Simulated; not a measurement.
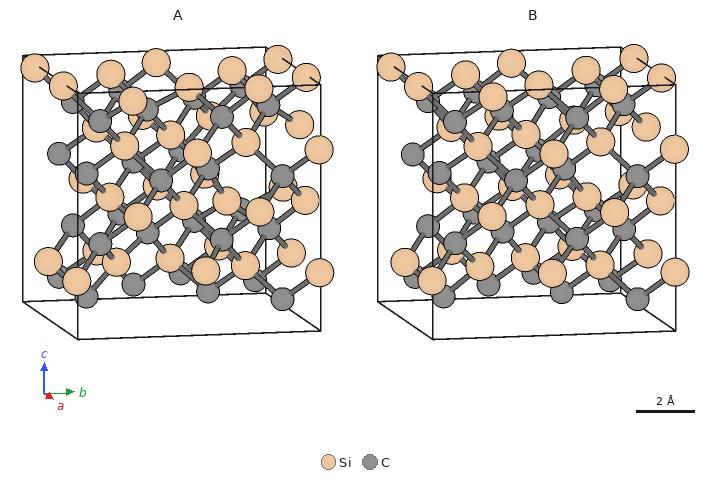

Two geometries of a defect cell of composition Si16C15 (cell charge +4), drawn at one scale. One is the start of a relaxation, the other its converged end. The picture is a ball-and-stick view of the larger cell on standard axes (2 times the calculation's cell) (origin shifted), seen slightly off an axis.

The calculation used DFT PBEsol, scalar-relativistic, plane waves, PAW. Set-up: plane-wave cutoff 420 eV; k-point mesh 2 × 2 × 2; occupations gaussian; smearing width 0.02 eV; mesh shifted by (0.5, 0.5, 0.5); collinear spin; atoms relaxed in a fixed cell; force threshold 0.03 eV/Å; at most 40 steps.

Which geometry has the lower energy?

Structure A is the relaxed one. Atoms near the defect were shaken at random by about 0.03 Å in each direction, so part of the fall in energy undoes that. The atom that moves furthest is a Si atom (0.37 Å along [−2 −2 1]). Largest moves by element: Si 0.37 Å, C 0.09 Å. The cell doesn't change. Some distances before and after: Si–Si 2.993 → 3.693 Å, Si–Si 3.025 → 3.693 Å, C–Si 1.919 → 1.810 Å, C–Si 1.896 → 1.810 Å. Bond angles that change, for instance: Si–C–Si 108.7° → 98.0°, Si–C–Si 108.5° → 98.0°, Si–C–Si 107.4° → 98.0°. The energy falls by 1.168 eV per cell of the calculation in 5 accepted moves (9 points after the start). The largest force component goes from 0.97 to 0.025 eV/Å. The line search rejected the trial steps at points 4, 6 of the run, counted from 0. 2 steps only repeated the SCF at the same geometry. The program noted that the starting moments weren't kept. Cost: 62 s on 8 threads of Arm Neoverse V2 (shared host), peak memory 1.4 GiB.

Limits of the set-up: the periodic images lie only 7.5 Å apart, so the values are limited by the cell's size; the cell is charged, on a uniform background, and energies carry no finite-size correction.
